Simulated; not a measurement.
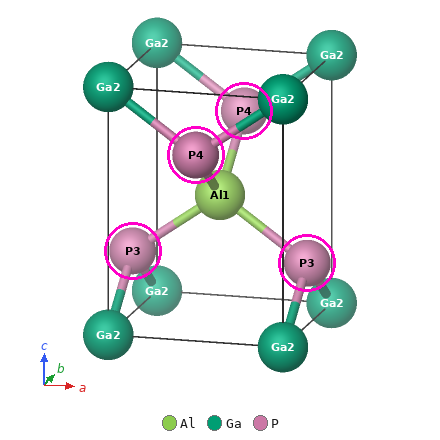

The system is AlGaP₂ (P-4m2, No. 115; 4 atoms in the cell); the picture shows the reference structure. 
- The energy is mapped over a free internal coordinate and the cell.
- The first coordinate is: shift of P3 along [0 0 1] of the conventional cell, Cartesian (0 0 1), its symmetry partners moved as symmetry demands (measured in the relaxed cell); the second: volume per atom at fixed shape.
- Nothing is relaxed (all other coordinates fixed).
- The scan uses a 7 × 7 grid.
- Points are written as (first, second).
- Energies: meV/atom, counted from the lowest grid point.
- These are results of DFT PBEsol, scalar-relativistic, plane waves, PAW, not measurements. Settings: cutoff 420 eV, k-mesh 8×8×6 in the order of the run's cell vectors, gaussian smearing 0.05 eV, no spin polarisation.

Its coordinates:

```yaml
crystal:
  lattice:
    - [3.85919, 0.00000, 0.00000]
    - [0.00000, 3.85919, 0.00000]
    - [0.00000, 0.00000, 5.45240]
  atoms:
    - { symbol: Al, position: [0.50000, 0.50000, 0.50000] }
    - { symbol: Ga, position: [0.00000, 0.00000, 0.00000] }
    - { symbol: P, position: [0.00000, 0.50000, 0.24972] }
    - { symbol: P, position: [0.50000, 0.00000, 0.75028] }
```

Range: shift of P3 along [0 0 1] of the conventional cell, Cartesian (0 0 1), its symmetry partners moved as symmetry demands (measured in the relaxed cell) from −0.250 to 0.250 Å; volume per atom at fixed shape from 17.46 to 23.14 Å³.

What will the energy surface look like?

The lowest grid point is at (0.000 Å, 20.30 Å³). It is the only kind of minimum in the scanned range. The highest grid point, (−0.250 Å, 17.46 Å³), lies 417 meV/atom above the lowest. Round the minimum the two coordinates are nearly uncoupled.

```csv
"second ↓, first →",−0.250,−0.167,−0.083,0.000,0.083,0.167,0.250
23.14,269,168,106,84,102,157,248
22.20,237,129,63,40,60,121,220
21.25,220,105,35,11,33,99,207
20.30,223,100,25,0,25,97,214
19.35,252,119,39,13,40,119,246
18.41,314,171,84,56,86,172,310
17.46,417,262,169,139,171,265,415
```

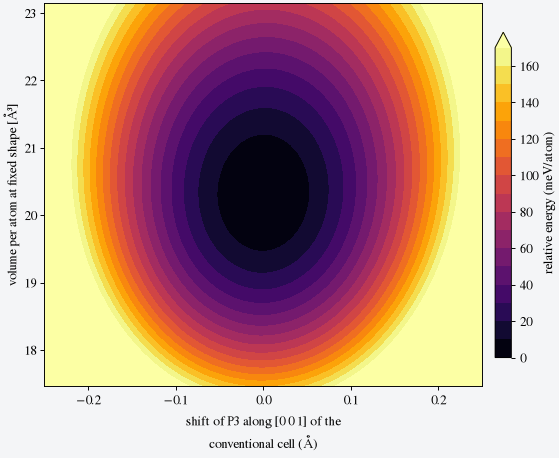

Drawn: filled contours, one colour for all values above the top of the scale. Between grid points the surface is interpolated.

The whole map (49 points run) took 8.7 min on 1 thread of Arm Neoverse V1, with other jobs on the host.

PAW datasets: the set soft_1.
